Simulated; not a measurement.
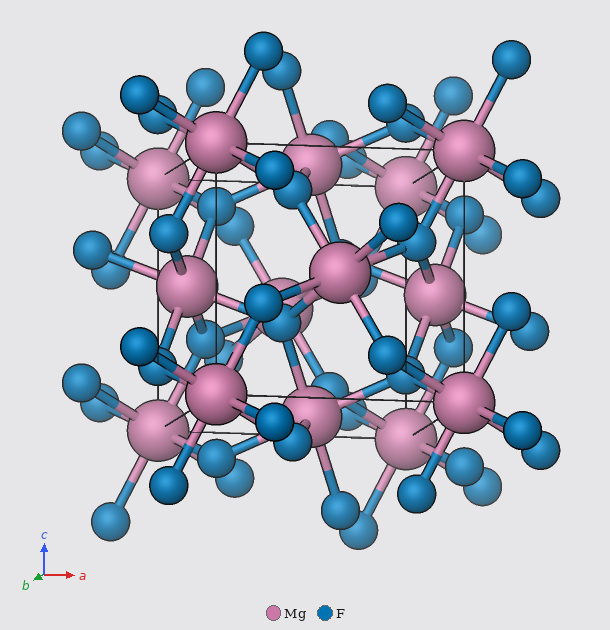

The image is a ball-and-stick drawing of a crystal, viewed from a general direction. One conventional unit cell is framed, with atoms on its boundary repeated. Periodic images bonded to atoms of the box are shown as well.

The composition is MgF$_{2}$.

Q: To which atoms is each F bonded?

A: Each F has three Mg in a trigonal planar arrangement.

Q: Which atoms are bonded to Mg?

A: Six F in a distorted octahedral arrangement.

Q: Describe the bonded network.

A: The bonds build a three-dimensional framework.

It derives from a structure as deposited in the Crystallography Open Database. Earlier steps of the study may have refined or changed the cell and positions. The program was used for an electronic-structure calculation on it.

At this level of theory the cell isn't at rest (compressed, at 22 GPa), so its distances can differ from those at equilibrium, the more so the softer the solid.

Time and hardware: the run behind this (12 atoms in its input) took 12 s on one thread of Arm Neoverse V2, with a peak memory of 0.42 GiB. The host was shared, and the program was a development build.
